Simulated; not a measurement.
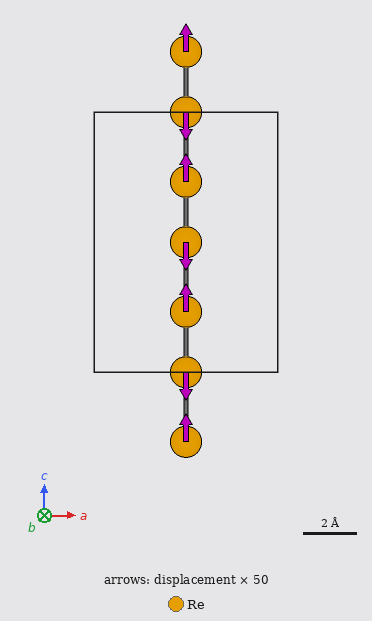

This is a relaxation of a wire of composition Re. The starting structure is drawn; purple arrows show the displacements (the part carried along by the change of the cell is left out), 50 times their true length.

A ball-and-stick model of the 2 repeat of the cell, with the vacuum cut short, seen along the b axis.

Case: dimerised chain of atoms.

Level of theory: DFT PBE, scalar-relativistic, plane waves, PAW. (plane-wave cutoff 420 eV; k-point mesh 1 × 1 × 13; occupations gaussian; smearing width 0.05 eV; collinear spin; cell relaxed at fixed a, b, alpha, beta, gamma; force threshold 0.01 eV/Å; at most 45 steps)

**What happened in the run?**

The energy falls by 38.2 meV per cell of the calculation in 4 accepted moves (5 points after the start). The largest force component goes from 0.0019 to 0.00083 eV/Å. At 1 point the geometry stayed and the basis and grid were re-selected for the new cell (energy shift of 0.6 meV per cell of the calculation at most each time). The largest moves relative to the layer's centre, 0.022 Å, are those of Re atoms. Along the periodic axis the drawn cell goes c 9.920 → 9.698 Å (−2.2 %). Near-neighbour distances that change, for instance: Re–Re 2.654 → 2.550 Å, Re–Re 2.306 → 2.299 Å. The run may lie on a higher electronic state than the lowest, so the end point isn't shown to be the ground-state structure.

Limits of the set-up: the k-point mesh is coarse for a cell with partly filled bands.

Time and hardware: the PBE cell relaxation behind this (2 atoms in its input) took 31 s of wall time on 2 threads of Arm Neoverse V1, with a peak memory of 0.62 GiB. Launch command: `dft run input.yaml --threads 2 --pin off --max-ram 5120MiB --backend cpu --events-out ev --progress --plain --runs-dir out`. The host was shared, and the program was a development build.
